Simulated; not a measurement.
The cell below is InN (P6_3mc). Source of the atomic positions: coordinates from a relaxation at fixed volume with DFT r2SCAN, scalar-relativistic, plane waves, PAW.

```cif
data_structure
_symmetry_space_group_name_H-M 'P 1'
_symmetry_Int_Tables_number 1
_cell_length_a 3.4764
_cell_length_b 3.4764
_cell_length_c 5.6006
_cell_angle_alpha 90.000
_cell_angle_beta 90.000
_cell_angle_gamma 120.000
_cell_volume 58.62
loop_
_atom_site_label
_atom_site_type_symbol
_atom_site_fract_x
_atom_site_fract_y
_atom_site_fract_z
_atom_site_occupancy
In1 In 0.33333 0.66667 0.99769 1
In2 In 0.66667 0.33333 0.49769 1
N1 N 0.33333 0.66667 0.37731 1
N2 N 0.66667 0.33333 0.87731 1
```

The atoms' radii are Shannon crystal radii (six-coordinate where tabulated): In 0.94 Å, N 1.32 Å.

Find the largest hole by geometry, and further ones that a grid search gives (radius above 0.15 Å; smaller ones may be missed, and maxima closer than 0.25 Å are merged).

```csv
hole,site,"x, y, z",radius (Å),nearest atoms,shape
V1,2a,"0.000, 0.000, 0.627",1.13,6 N + 3 In,9-coordinate
V2,6c,"0.248, 0.496, 0.723",0.68,3 N + 1 In,distorted tetrahedral
```

Nearest atoms are those whose sphere lies within 0.15 Å of the hole's sphere; in brackets, those within 0.5 Å. The largest sphere that fits anywhere has a diameter of 2.25 Å; the largest that can travel through the crystal, about 1.4 Å.

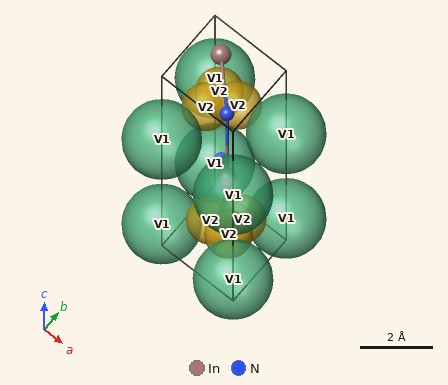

Translucent spheres (V1, V2) fill the 2 holes listed first by a grid search for holes with a radius above 0.15 Å (the largest is sure; smaller ones may be missed, and maxima closer than 0.25 Å are merged) at their true size; atoms are drawn smaller than their model radii. View from a free direction.

Run time: the r2SCAN fixed-volume relaxation behind this (4 atoms in its input) took 47 s of wall time on one thread of Arm Neoverse V1, with a peak memory of 0.49 GiB. Launch command: `dft run input.yaml --threads 1 --pin off --max-ram 3584MiB --backend cpu --events-out ev --progress --plain --runs-dir out`. The host was shared with other jobs. The program was a development build.
